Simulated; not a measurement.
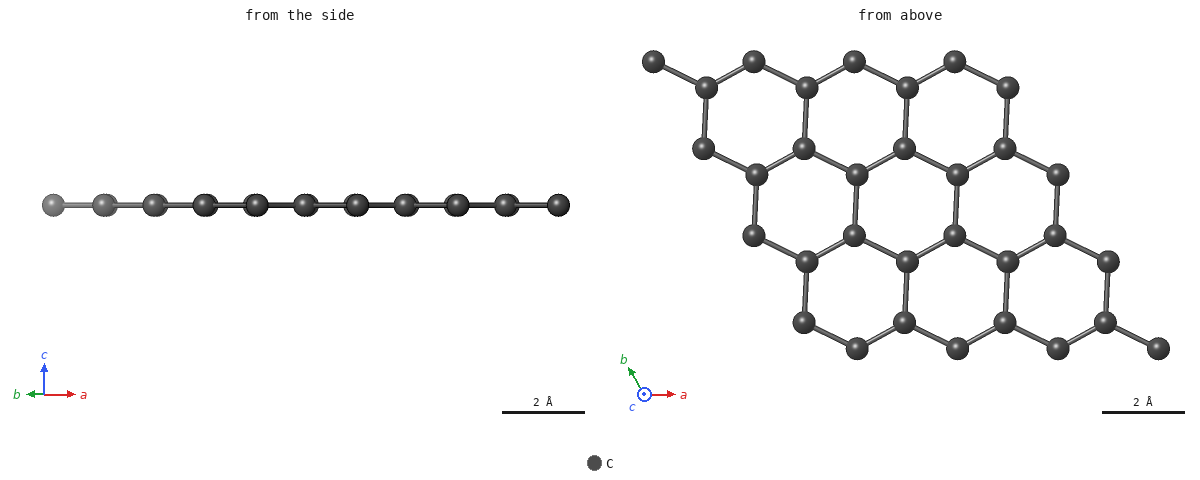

A ball-and-stick picture of a periodic sheet, seen from the side and from above. The surface normal points up in side views; the vacuum is left out. 4×4 cells are drawn in the plane, with atoms at the edges repeated.

The cell holds 2 C.

Question: Estimate the thickness.

Answer: About 0.0 Å from the lowest to the highest atom.

Question: What does the bonding look like?

Answer: C is linked to three C in a distorted trigonal planar arrangement at about 1.3 to 1.5 Å. The contacts within bonding distance build C layers parallel to the surface.

The initial geometry was a structure listed in the Materials Project. The cell was then strained or its atoms displaced on purpose. A calculation with the program used it as input.

At this level of theory the run's own cell isn't at rest (forces up to 6.0 eV/Å), so its distances can differ from those at equilibrium, the more so the softer the solid.

Time and hardware: the LDA single point behind this (2 atoms in its input) took 47 s on one thread of Intel Xeon at 2.5 GHz (Skylake/Cascade Lake), with a peak memory of 0.7 GiB. The host was shared, so the time is rough. The program was a development build.
